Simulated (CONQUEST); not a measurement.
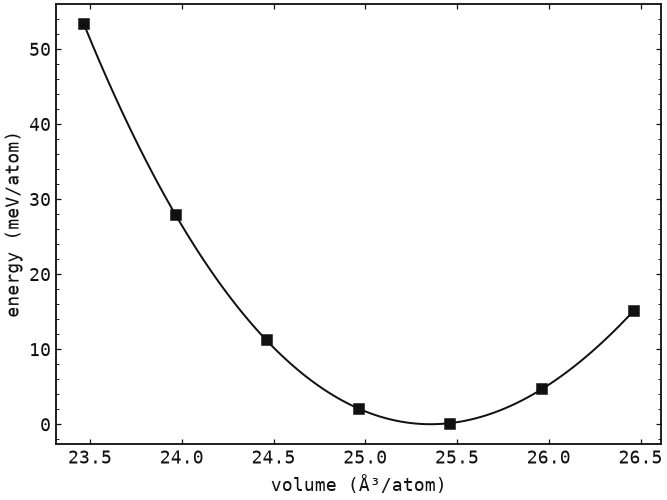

The picture above shows the energy against volume for Te₂Mo, space group P6_3/mmc (No. 194).

Starting cell:
```cif
data_structure
_symmetry_space_group_name_H-M 'P 1'
_symmetry_Int_Tables_number 1
_cell_length_a 3.5182
_cell_length_b 6.0937
_cell_length_c 13.9736
_cell_angle_alpha 90.000
_cell_angle_beta 90.000
_cell_angle_gamma 90.000
_cell_volume 299.58
loop_
_atom_site_label
_atom_site_type_symbol
_atom_site_fract_x
_atom_site_fract_y
_atom_site_fract_z
_atom_site_occupancy
Te1 Te 0.00000 0.33333 0.62100 1
Te2 Te 0.50000 0.83333 0.62100 1
Te3 Te 0.00000 0.66667 0.12100 1
Te4 Te 0.50000 0.16667 0.12100 1
Te5 Te 0.00000 0.33333 0.87900 1
Te6 Te 0.50000 0.83333 0.87900 1
Te7 Te 0.00000 0.66667 0.37900 1
Te8 Te 0.50000 0.16667 0.37900 1
Mo1 Mo 0.00000 0.33333 0.25000 1
Mo2 Mo 0.50000 0.83333 0.25000 1
Mo3 Mo 0.00000 0.66667 0.75000 1
Mo4 Mo 0.50000 0.16667 0.75000 1
```

Calculation (CONQUEST 1.3): DFT in numerical atomic orbitals with pseudopotentials, no spin polarisation; energies at scaled volumes of the given cell, shape and fractions fixed, counted from the fit's minimum, third-order Birch-Murnaghan fit. Level: PBEsol.

- k mesh: 4×3×1
- occupations: Fermi–Dirac
- smearing width: 0.05 eV
- potentials: PseudoDojo NC PBEsol
- program settings: basis DZP, grid points 36,60,144

This calculation gives: equilibrium volume 25.36 Å³/atom and bulk modulus 107 GPa.

Now Te is replaced by Se on all its sites, which gives MoSe₂ in the same structure. The second calculation uses k mesh 5×3×2. Predict the effect.

The equilibrium volume falls from 25.36 to 21.04 Å³/atom (−17 %) and the bulk modulus rises from 107 to 130 GPa (+21 %).

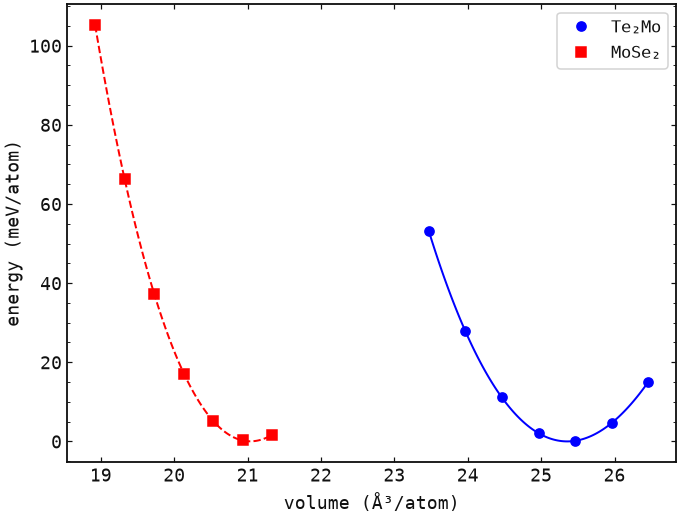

The two results together.

For Te₂Mo, limits of the calculation: coarse k mesh; shape and atomic fractions are frozen while scaling, which makes layered, chain and framework solids too stiff.

For MoSe₂, limits of the calculation: shape and atomic fractions are frozen while scaling, which makes layered, chain and framework solids too stiff.

V0 and the bulk modulus come from third-order Birch–Murnaghan fits.

Of two timed runs behind this (PBEsol equation of state), the shorter took 14 min of wall time and the longer 20 min, on one thread of Intel Xeon 6975P-C (Granite Rapids) or Intel Xeon Platinum 8488C (Sapphire Rapids). The hosts were shared, so the times are rough.
